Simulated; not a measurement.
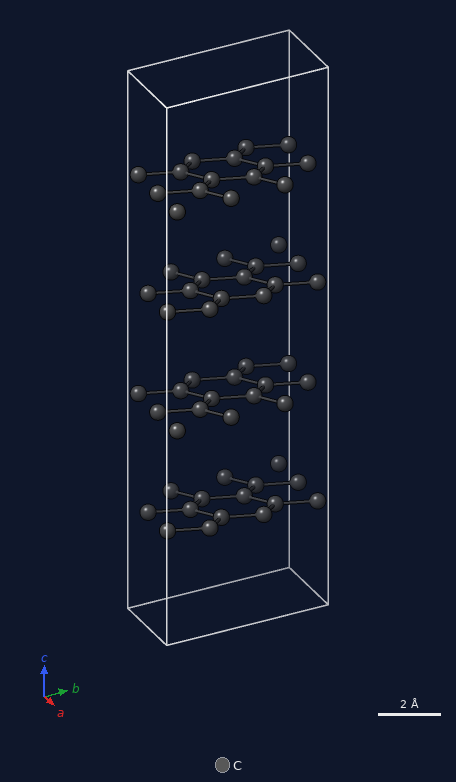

Figure 1. The structure as given in the input (ball-and-stick view of the 2 × 3 repeat of the cell, with the vacuum cut short, seen slightly off an axis).

**Geometry relaxation, with input and output: C**

C (slab, 8 atoms in the cell), computed with DFT PBEsol, scalar-relativistic, plane waves, PAW, no spin polarisation.

The structure derives from a Materials Project entry. It belongs to a series of runs on one base structure; here: (0 0 1) slab, atoms relaxed.

### What the program printed
```
Engine: dft, aarch64-unknown-linux-gnu
Pseudopotentials: kind: paw
Pseudopotential: C, paw, valence charge 4, recommended cutoff 420 eV (normal), C.paw
Functional definition: PBEsol
  exchange = pbesol_x
  correlation = pbesol_c
Crystal: 8 atoms, lattice volume = 136.057 Å³
Basis set: ecut = 420 eV, 2565 PW (Γ), exchange–correlation on 36×36×360 points (8 copies of the dense FFT grid, shifted against one another)
Bands: 24, of which v1, the nominal top of the filled ones, is band 16 counted from 1 (15 counted from 0)
Symmetry: 4 space group operations
k-points: 64 of 225
Non-local potential: C, projectors of the file, l = 0: 2, l = 1: 2, l = 2: 1
PAW form: soft (Blöchl's): semilocal exchange-correlation on the pseudo side does not see the compensation charge
PAW frozen core: C, regenerated for the run's functional, and the local potential with it (the file was generated under x = pbe(κ = 0.804, μ = 0.2195149727645171), c = pbe(β = 0.06672455060314922))
PAW one-centre angular grid: C, 110 points (default); XC on 64 Gauss nodes
Initial density: superposition of atomic densities (neutral atoms: chi_scale 0, normalization atom), corrected by the library's trained network
Initial wavefunctions: pseudopotential atomic-orbital guess
Functional: x = pbesol(κ = 0.804, μ = 0.12345679012345678), c = pbesol(β = 0.046)
SCF iter   1: F=—  HF=-1973.508389 eV  |F-HF|=—  |Δ(HF+E_count)|=         —  Δρ=2.86e-3  dr2=6.16e-3  ethr=1.77e-3  p=0.000 e·Å  D=7.70e-15 V/Å  ΔV_dip=-0.00 eV  dr2_dipole=1.71e-7  V_vac-E_F(+/−)=4.33/4.33 eV  ⟨swp⟩=7.7  Hψ=8591  notcnv=0
efield: sawtooth ramp at fractional position 0.9800 (placed from the atoms, in the widest stretch of the axis that holds none; the zero of the levels goes with the place), width 0.0400; the density the first Hamiltonian is built on has a dipole p = 0.000 e·Å; the dipole correction subtracts the counter field D = 7.70e-15 V/Å, which shifts the + side's vacuum level by -0.00 eV against the − side's; the planar-averaged density in the ramp window peaks in size at 5.2e-5 e/Å³
preconditioner: auto → LDOS  [metal: Δε(μ)=0.083 eV  Ē_g=15.153 eV  σ=0.100 eV  W_gap=0.44  n_scr=16 (ndim 8)  ℏωp=18.0 eV  f_vac=0.444  D(μ)=0.28/eV (n_scr^D=4)  β→1.0]
SCF iter   2: F=—  HF=-1973.511879 eV  |F-HF|=—  |Δ(HF+E_count)|=   3.49e-3  Δρ=6.72e-4  dr2=1.47e-3  ethr=1.92e-5  p=0.000 e·Å  D=2.49e-5 V/Å  ΔV_dip=-0.00 eV  dr2_dipole=2.87e-7  V_vac-E_F(+/−)=4.31/4.31 eV  ⟨swp⟩=2.4  Hψ=3293  notcnv=0  defer=126
SCF iter   3: F=—  HF=-1973.511724 eV  |F-HF|=—  |Δ(HF+E_count)|=   1.55e-4  Δρ=3.82e-4  dr2=9.77e-4  ethr=4.58e-6  p=0.000 e·Å  D=1.47e-5 V/Å  ΔV_dip=-0.00 eV  dr2_dipole=2.47e-9  V_vac-E_F(+/−)=4.33/4.33 eV  ⟨swp⟩=2.3  Hψ=2528  notcnv=0  defer=125
SCF iter   4: F=—  HF=-1973.511497 eV  |F-HF|=—  |Δ(HF+E_count)|=   2.28e-4  Δρ=1.22e-4  dr2=9.02e-5  ethr=3.05e-6  p=0.000 e·Å  D=2.92e-6 V/Å  ΔV_dip=-0.00 eV  dr2_dipole=3.52e-10  V_vac-E_F(+/−)=4.32/4.32 eV  ⟨swp⟩=2.0  Hψ=1776  notcnv=0  defer=125
iter 5 did not close the SCF: its close was put off for the readings that it lacked (scf_convergence_deferred on its scf_iter line)
SCF iter   5: F=-1973.511476 eV  HF=-1973.511478 eV  |F-HF|=2.34e-6  |Δ(HF+E_count)|=   1.81e-5  Δρ=2.10e-5  dr2=2.79e-6  ethr=2.82e-7  p=0.000 e·Å  D=5.36e-7 V/Å  ΔV_dip=-0.00 eV  dr2_dipole=2.29e-11  V_vac-E_F(+/−)=4.32/4.32 eV  ⟨swp⟩=2.0  Hψ=1877  notcnv=0  defer=126
iter 6 did not close the SCF: its close was put off until two iterations running show no level that it waits for move by more than its bar (scf_convergence_deferred on its scf_iter line)
SCF iter   6: F=-1973.511478 eV  HF=-1973.511478 eV  |F-HF|=5.78e-8  |Δ(HF+E_count)|=   5.70e-7  Δρ=3.38e-6  dr2=7.49e-8  ethr=8.70e-9  p=0.000 e·Å  D=4.63e-7 V/Å  ΔV_dip=-0.00 eV  dr2_dipole=3.91e-12  V_vac-E_F(+/−)=4.32/4.32 eV  ⟨swp⟩=16.3  Hψ=14139  notcnv=0
iter 7 did not close the SCF: its close was put off until two iterations running show no level that it waits for move by more than its bar (scf_convergence_deferred on its scf_iter line)
SCF iter   7: F=-1973.511478 eV  HF=-1973.511478 eV  |F-HF|=1.21e-10  |Δ(HF+E_count)|=   7.22e-9  Δρ=1.13e-6  dr2=1.63e-9  ethr=2.34e-10  p=-0.000 e·Å  D=-2.03e-7 V/Å  ΔV_dip=0.00 eV  dr2_dipole=1.82e-12  V_vac-E_F(+/−)=4.32/4.32 eV  ⟨swp⟩=9.1  Hψ=10237  notcnv=0
SCF iter   8: F=-1973.511478 eV  HF=-1973.511478 eV  |F-HF|=1.64e-11  |Δ(HF+E_count)|=  6.08e-10  Δρ=1.92e-7  dr2=5.87e-11  ethr=5.08e-12  p=0.000 e·Å  D=2.73e-7 V/Å  ΔV_dip=-0.00 eV  dr2_dipole=2.84e-12  V_vac-E_F(+/−)=4.32/4.32 eV  ⟨swp⟩=7.4  Hψ=8838  notcnv=0
SCF 1 converged in 8 iterations: F = -1973.511478 eV  dr2 = 5.87e-11
  greatest PAW one-centre occupation: 0.672 electrons in one spin orbital (limit 2), on the C atom at site 2 (counted from 0), in its partial waves of l = 0
relax step   1: F+E_penalty+E_count = -1973.51147790 eV  Δ(F+E_penalty+E_count) = +0.000e0 eV  max|allowed force component| = 2.111e-3 eV/Å  Δτ_max = 0.0000 Å  (8 SCF iters, dr2 threshold 1.00e-5 eV, accepted)
Initial density: handed on by an earlier stage of this run
Initial wavefunctions: those handed on with the density
iter 1 solved again at ethr=1.00e-12 eV; its pass at ethr=3.10e-3 eV (dr2=1.19e-10 eV) is discarded
SCF iter   1: F=—  HF=-1973.511473 eV  |F-HF|=—  |Δ(HF+E_count)|=         —  Δρ=4.86e-7  dr2=1.25e-10  ethr=1.00e-12  p=0.000 e·Å  D=2.73e-7 V/Å  ΔV_dip=-0.00 eV  dr2_dipole=2.84e-12  V_vac-E_F(+/−)=4.32/4.32 eV  ⟨swp⟩=2.0  Hψ=5575  notcnv=0
efield: sawtooth ramp at fractional position 0.9800 (handed on by an earlier solve), width 0.0400; the density the first Hamiltonian is built on has a dipole p = 0.000 e·Å; the dipole correction subtracts the counter field D = 2.73e-7 V/Å, which shifts the + side's vacuum level by -0.00 eV against the − side's; the planar-averaged density in the ramp window peaks in size at 7.6e-8 e/Å³
preconditioner: auto → LDOS  [metal: Δε(μ)=0.083 eV  Ē_g=15.173 eV  σ=0.100 eV  W_gap=0.44  n_scr=16 (ndim 8)  ℏωp=18.0 eV  f_vac=0.443  D(μ)=0.28/eV (n_scr^D=4)  β→1.0]
SCF iter   2: F=-1973.511478 eV  HF=-1973.511478 eV  |F-HF|=7.98e-10  |Δ(HF+E_count)|=   4.42e-6  Δρ=4.53e-7  dr2=2.13e-10  ethr=1.00e-12  p=-0.000 e·Å  D=-3.67e-7 V/Å  ΔV_dip=0.00 eV  dr2_dipole=3.54e-12  V_vac-E_F(+/−)=4.32/4.32 eV  ⟨swp⟩=10.0  Hψ=9766  notcnv=0
SCF 2 converged in 2 iterations: F = -1973.511478 eV  dr2 = 2.13e-10
  greatest PAW one-centre occupation: 0.672 electrons in one spin orbital (limit 2), on the C atom at site 4 (counted from 0), in its partial waves of l = 0
relax step   2: F+E_penalty+E_count = -1973.51147790 eV  Δ(F+E_penalty+E_count) = +1.125e-10 eV  max|allowed force component| = 2.111e-3 eV/Å  Δτ_max = 0.0000 Å  (2 SCF iters, accepted)
```

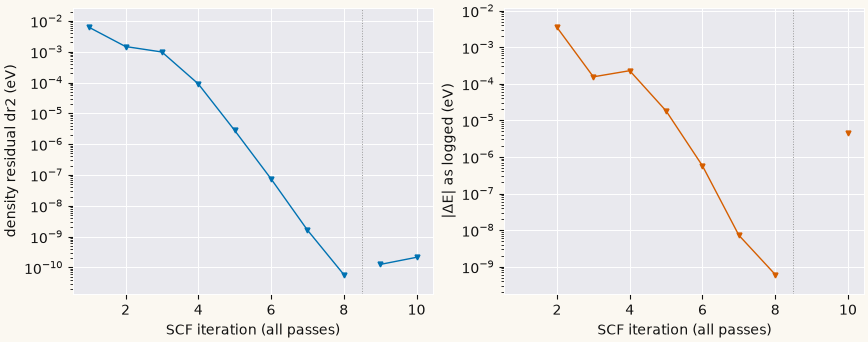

Figure 2. Convergence of the self-consistent field: density residual dr2 and size of the energy change against the SCF iteration. The dotted lines part the SCF passes of the relaxation: geometry steps, rejected trials and re-solves on a re-selected basis. The passes take 8 and 2 iterations.

```
WARN: The output density's exchange-correlation potential varies sharply where the density is thin. Do not read a vacuum level from v_tot or v_xc, or from such a field of the output density. On a cell that repeats whose density bears no net charge and no dipole along the vacuum's axis use v_es (v_loc + v_h of the components); under efield.dipole_correction with no amplitude use v_es + v_field, which holds any external_charges[].barrier, or the levels of the report's work_function block, which leave it out; under a non-zero efield.amplitude the vacuum is tilted and has no level; on a cell that repeats and bears such a dipole with no correction it is tilted too, and efield.dipole_correction with no amplitude gives each side of its ramp a level where efield: is served; in a cell that repeats whose density bears a net charge (total_charge, or a fill off its count) it is curved and has none; of a slab under crystal.periodic whose density bears no net charge use v_es, which has a level on each side, short of where the two are joined; of another it falls or rises all the way out and has none; of a slab beside external_charges read slab_vacuum_level instead, which it has where they leave it neutral. The grid or the basis barely resolves most such structure, and the values can differ between equally converged runs; as a rule a tighter scf.convergence.dr2_threshold does not remove it. Where the density itself ripples (under the LDA too) a higher basis.ecutwfc lessens it. The files hold the spikes' plane waves up to the density's cutoff. Files: v_tot_of_output_density and the like, and their columns of v_z.tsv (output.write_potential); v_xc_of_output_density and the like, and their columns of v_comp_z.tsv (output.write_potential_components). Measured: with its Gaussian average of σ = 0.25 Å subtracted twice, the exchange-correlation potential is over 0.1 eV at 60 of the grid points where the equally averaged density (valence and model cores) is under 1e-3 e/Å³, and 0.136 eV at the most among them, at an averaged density of 1.0e-6 e/Å³. The input density's (outcome.potential() and, of a run that writes arrays, v_tot and v_xc) is over 0.1 eV, so measured, at 92 points of its own thin density, 0.149 eV at the most. See output.write_potential in the manual, Limitations
SCF converged after 2 iterations
Free energy (F): -1973.511478 eV
Harris-Foulkes:  -1973.511478 eV  (|F-HF|=7.98e-10)
Internal energy: -1973.510094 eV  (E = F + TS)
E sigma→0 (E₀):  -1973.510786 eV
Entropy (-TS):   -0.001384 eV (-0.173 meV/atom)
Fermi energy:    1.519604 eV
Dipole field:    D = 0.000003 V/Å  (p = 0.000002 e·Å, saw-weighted, corrected)
Work function:   Φ+ = 4.3179 eV   Φ− = 4.3179 eV
Levels:          The Fermi level and band energies are counted from a zero that moves with the ramp; work functions are not
--- Per-component energies (eV) ---
  E_band       = -244.177867
  E_kinetic    = 726.506489
  E_local      = -17042.045215  (includes V_loc(G=0)·N_el)
  E_nonlocal   = 219.346201
  E_hartree    = 8190.332033
  E_xc         = -380.632145
  E_vxc        = -473.028901  (∫ρ·V_xc dr)
  E_paw        = -763.852923  (= ΣΔE_a)
  E_vpaw       = -55.620399  (= ΣTr[D̂ρ^β])
  E_aug_tail   = 0.000067  (compensation charges beyond the density's cutoff)
  E_efield     = 0.000000  (sawtooth field / dipole correction)
  E_vefield    = 0.000000  (∫n·V_field dr)
  E_ewald      = 7076.666596
  E_core_change = 0.168804  (= ΣΔE_core)
  E_smearing   = -0.001384  (= −TS)
  E_closure    = -0.000000  (closes the sum)
  Σ components = -1973.511478   (vs F -1973.511478, Δ=0.00e0)
--- Forces (eV/Å), atoms counted from 1 ---
  atom   1  C      0.00000000     0.00211123     0.00065889
  atom   2  C     -0.00000000    -0.00211123     0.00065889
  atom   3  C      0.00000000     0.00088467    -0.00133103
  atom   4  C     -0.00000000    -0.00088467    -0.00133103
  atom   5  C      0.00000000     0.00088529     0.00133101
  atom   6  C     -0.00000000    -0.00088529     0.00133101
  atom   7  C      0.00000000     0.00211096    -0.00066356
  atom   8  C     -0.00000000    -0.00211096    -0.00066356
  max |Σ_I F_I| component: 9.36e-6 eV/Å
--- Band table (eV; the first three rows and the last of 64) ---
  k-point 0: bands = ["-18.0802", "-18.0457", "-17.9988", "-17.9577", "-6.6749", "-6.3844", "-5.9983", "-5.6599", "-1.4801", "-1.4788", "-1.4737", "-1.4737", "-1.4722", "-1.4680", "-1.4665", "-1.4659", "4.9339", "5.1728", "5.7366", "6.5482", "6.8437", "8.1961", "8.6008", "9.8668"]
  k-point 1: bands = ["-17.9742", "-17.9400", "-17.8934", "-17.8526", "-6.5460", "-6.2567", "-5.8724", "-5.5356", "-1.9001", "-1.8995", "-1.8939", "-1.8900", "-1.7065", "-1.7050", "-1.6983", "-1.6923", "5.0729", "5.3142", "5.8756", "6.6902", "6.9787", "8.3328", "8.7272", "9.9263"]
  k-point 2: bands = ["-17.6570", "-17.6235", "-17.5780", "-17.5379", "-6.1614", "-5.8757", "-5.4966", "-5.1645", "-3.0348", "-3.0328", "-3.0254", "-3.0179", "-2.2800", "-2.2783", "-2.2713", "-2.2645", "5.4899", "5.7384", "6.2925", "7.1163", "7.3830", "8.7413", "9.1000", "9.9192"]
  k-point 63: bands = ["-14.2631", "-14.2382", "-14.2033", "-14.1721", "-8.6974", "-8.6837", "-8.6626", "-8.6429", "-6.8144", "-6.8058", "-6.7910", "-6.7766", "-2.1742", "-1.9509", "-1.6607", "-1.4130", "4.7119", "4.8695", "5.0757", "5.2518", "9.9829", "10.2907", "10.7161", "11.4411"]
--- Relaxed structure (2 steps of the walk, 2 accepted, 0 SCFs on fresh bases) ---
  F+E_penalty+E_count = -1973.51147790 eV   max|allowed force component| = 2.111e-3 eV/Å
  atoms:
    - { symbol: C, position: [0.5833201461999998, 0.1666402924, 0.288630263] }
    - { symbol: C, position: [0.9166798537999999, 0.8333597075999999, 0.288630263] }
    - { symbol: C, position: [0.0833201462, 0.1666402924, 0.42954310610000007] }
    - { symbol: C, position: [0.41667985379999994, 0.8333597075999999, 0.42954310610000007] }
    - { symbol: C, position: [0.5833201461999998, 0.1666402924, 0.5704568939] }
    - { symbol: C, position: [0.9166798537999999, 0.8333597075999999, 0.5704568939] }
    - { symbol: C, position: [0.0833201462, 0.1666402924, 0.7113697370000001] }
    - { symbol: C, position: [0.41667985379999994, 0.8333597075999999, 0.7113697370000001] }
```

### Trajectory as extended XYZ (Å, eV, eV/Å), 2 frames, from step=1 to step=2
```
8
Lattice="2.4592 0.0000 0.0000 -1.2296 2.1292 0.0000 0.0000 0.0000 25.9848" Properties=species:S:1:pos:R:3:forces:R:3 step=1 energy=-1973.51148
C     1.2296    0.3548    7.5000    0.0000   0.0021   0.0007
C     1.2296    1.7744    7.5000    0.0000  -0.0021   0.0007
C     0.0000    0.3548   11.1616    0.0000   0.0009  -0.0013
C     0.0000    1.7744   11.1616    0.0000  -0.0009  -0.0013
C     1.2296    0.3548   14.8232    0.0000   0.0009   0.0013
C     1.2296    1.7744   14.8232    0.0000  -0.0009   0.0013
C     0.0000    0.3548   18.4848    0.0000   0.0021  -0.0007
C     0.0000    1.7744   18.4848    0.0000  -0.0021  -0.0007
8
Lattice="2.4592 0.0000 0.0000 -1.2296 2.1292 0.0000 0.0000 0.0000 25.9848" Properties=species:S:1:pos:R:3:forces:R:3 step=2 energy=-1973.51148
C     1.2296    0.3548    7.5000    0.0000   0.0021   0.0007
C     1.2296    1.7744    7.5000    0.0000  -0.0021   0.0007
C     0.0000    0.3548   11.1616    0.0000   0.0009  -0.0013
C     0.0000    1.7744   11.1616    0.0000  -0.0009  -0.0013
C     1.2296    0.3548   14.8232    0.0000   0.0009   0.0013
C     1.2296    1.7744   14.8232    0.0000  -0.0009   0.0013
C     0.0000    0.3548   18.4848    0.0000   0.0021  -0.0007
C     0.0000    1.7744   18.4848    0.0000  -0.0021  -0.0007
```

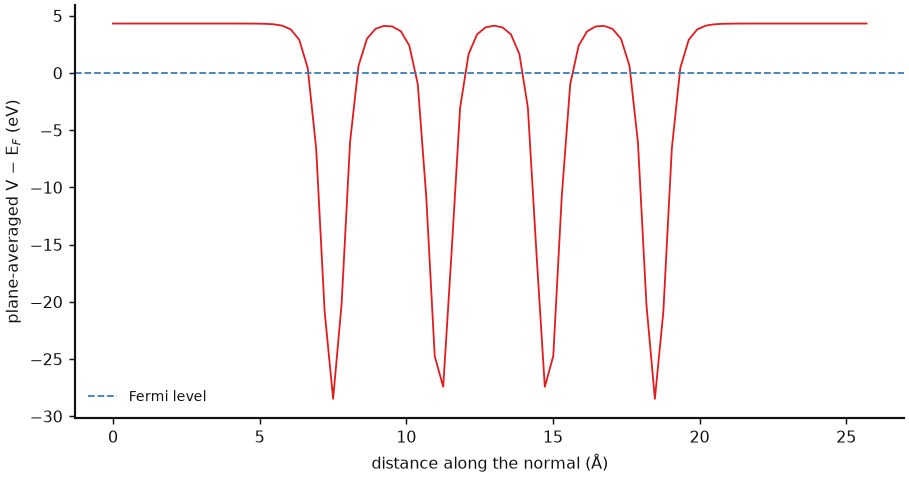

Figure 3. Plane average of the electrostatic potential energy of an electron across the cell, from the Fermi level. The vacuum level lies 4.32 eV above the Fermi level.

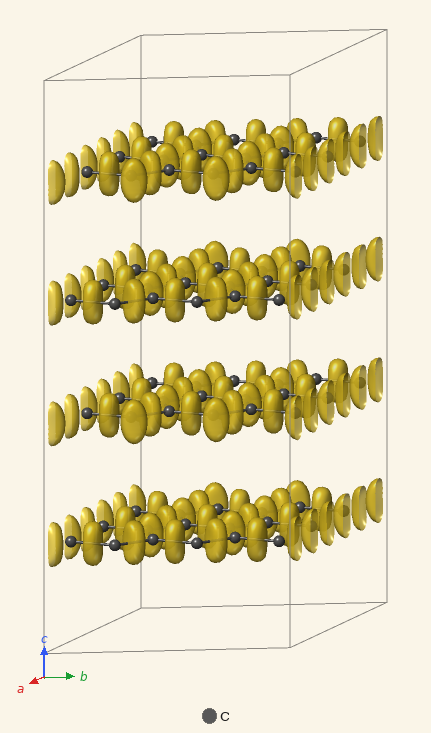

Figure 4. Isosurface of the electron localisation function at 0.8 (yellow), seen slightly off an axis. Core shells and regions of very low density are left out. Sticks mark near contacts. The ELF exceeds this value in twelve regions between bonded C–C atoms (shared pairs), counted in one cell of 8 atoms. Counts are for one cell; the picture repeats the cell along the surface. Along the contacts the grid gives the following. C–C (1.42 Å): the ELF peaks at about 0.95 between the atoms, which marks a covalent bond. The plotted fields are those of the smooth pseudo-waves, so they aren't physical inside the PAW spheres.

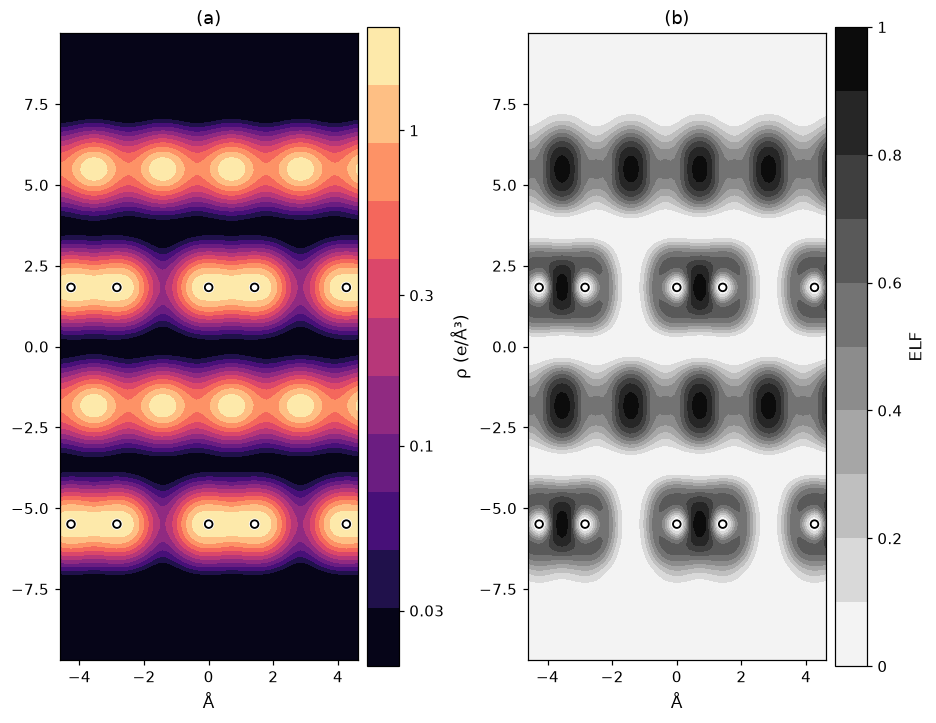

Figure 5. (a) valence charge density (pseudo); (b) ELF on the (110) plane of the calculation cell, a cut from vacuum to vacuum. Circles mark the nuclei in the plane (C). Atoms in the plane: C. C–C (1.42 Å): the density is about 2 e/Å³ at the midpoint; the ELF peaks at about 0.95 between the atoms (a covalent bond). The density dies away to nearly zero in the vacuum.

This output came from the following input.

### Input
```yaml
crystal:
  lattice:
    - [2.4591610453, 0.0, 0.0]
    - [-1.2295805226, 2.129186275, 0.0]
    - [0.0, 0.0, 25.9848011825]
  atoms:
    - { symbol: C, position: [0.5833201462, 0.1666402924, 0.288630263] }
    - { symbol: C, position: [0.9166798538, 0.8333597076, 0.288630263] }
    - { symbol: C, position: [0.0833201462, 0.1666402924, 0.4295431061] }
    - { symbol: C, position: [0.4166798538, 0.8333597076, 0.4295431061] }
    - { symbol: C, position: [0.5833201462, 0.1666402924, 0.5704568939] }
    - { symbol: C, position: [0.9166798538, 0.8333597076, 0.5704568939] }
    - { symbol: C, position: [0.0833201462, 0.1666402924, 0.711369737] }
    - { symbol: C, position: [0.4166798538, 0.8333597076, 0.711369737] }
basis:
  ecutwfc: 420
kpoints:
  mp_grid: { grid: [15, 15, 1] }
hamiltonian:
  xc: pbesol
scf:
  occupations: { method: gaussian, width: 0.1 }
output:
  forces: true
  eigenvalues: true
  write_density: true
  write_potential: true
  elf: true
  volumetric_format: npy
relax:
  adjacent_minimum: "off"
  f_tol: 0.02
  max_steps: 60
efield:
  axis: 3
  dipole_correction: true
  ramp_width: 0.04
```

Command:
```bash
dft run input.yaml --threads 1 --pin off --max-ram 2560MiB --backend cpu --events-out ev --progress --plain --runs-dir out
```

### Key numbers

| quantity | value |
| --- | --- |
| outcome | converged |
| electrons treated | 32 |
| free energy | −1973.5115 eV |
| vacuum level above the Fermi level, top face | 4.32 eV |
| vacuum level above the Fermi level, bottom face | 4.32 eV |
| Fermi energy | 1.520 eV |
| gap on the k-point mesh | 0.08 eV |
| final volume | 136.06 Å³ |
| work function (upper face) | 4.32 eV |
| largest force (length of the vector) at the end | 0.002 eV/Å |
| hardware | 1 thread of Arm Neoverse V1, 24 GiB of memory available, shared host |
| wall time | 50 s |
| peak memory | 0.45 GiB |

### Remarks

Warnings of the run: the exchange-correlation potential is rough where the density is thin.
